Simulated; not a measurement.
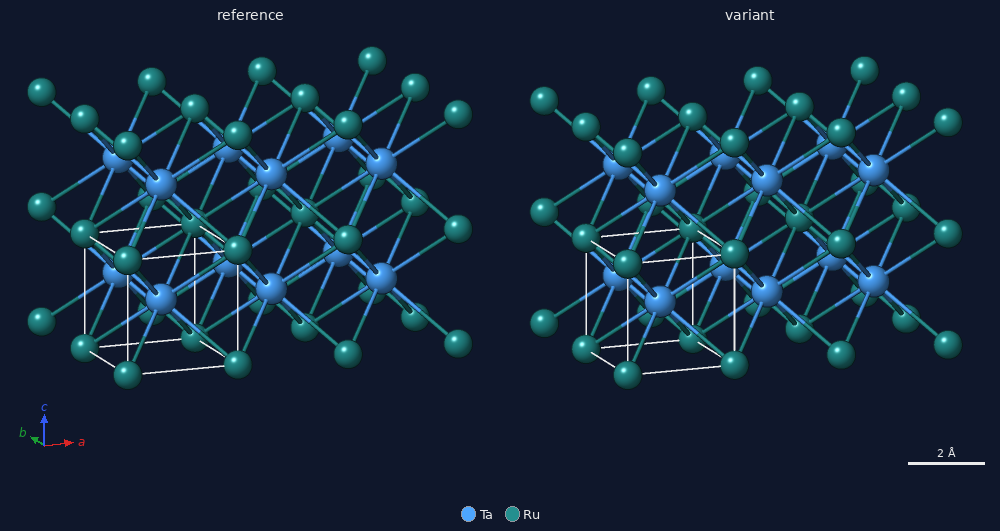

Left: solid TaRu (set up in Pm-3m). Right: the same structure after one change, at the same scale. A ball-and-stick model of the cell of the calculation, repeated 3 × 2 × 2 with one cell outlined, seen slightly off an axis.

The calculation used DFT PBEsol, scalar-relativistic, plane waves, PAW. (plane-wave cutoff 420 eV; k-point mesh 14 × 14 × 14; occupations gaussian; smearing width 0.1 eV; no spin polarisation)

> What was changed?

All lengths are scaled by −3.1 % (volume −9.0 %), the atoms keeping their fractional coordinates. No relaxation follows.

> How do the computed properties respond?

Some distances before and after: Ru–Ta 2.719 → 2.635 Å. The space group stays Pm-3m (No. 221). Energy change: +124 meV per atom. The pressure goes from 0.0 to 31.2 GPa. All forces vanish by symmetry.

Timing: of two timed runs behind this (PBEsol single point; inputs of 2 atoms), the shorter took 1.8 s of wall time and the longer 19 s, on one thread of Intel Xeon 6975P-C (Granite Rapids). The hosts were shared, so the times are rough. The program was a development build.
